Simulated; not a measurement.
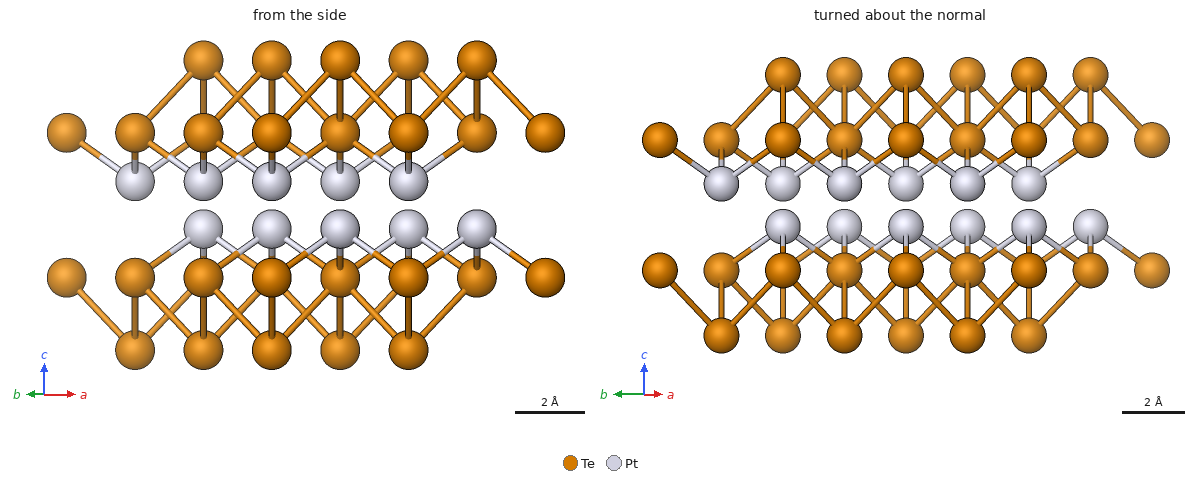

A ball-and-stick picture of a periodic slab, seen from the side and turned about the normal. The surface normal points up in side views; the vacuum is left out. 2×3 cells are drawn in the plane, with atoms at the edges repeated.

The cell holds 4 Te, 2 Pt. The slab was cut from bulk TePt (R-3m).

Give the termination of both faces.

Answer. The top face ends in Te, the bottom face in Te. The two faces are alike.

What is the thickness of the slab?

Answer. About 8 Å from the lowest to the highest atom.

What layers make up the slab, from top to bottom?

Answer. Six planes: Te / Te / Pt / Pt / Te / Te.

Name the surface by its Miller indices.

Answer. (0 0 1).

The structure comes from a structure based on an entry of the Crystallography Open Database, from which, or from its relaxed cell, a slab was cut. The atoms were relaxed in a fixed cell with DFT PBE+D3(BJ), scalar-relativistic, plane waves, PAW.

Cost: the PBE+D3(BJ) relaxation behind this (6 atoms in its input) took 3.1 min of wall time on one thread (processor not recorded). The program was a development build.
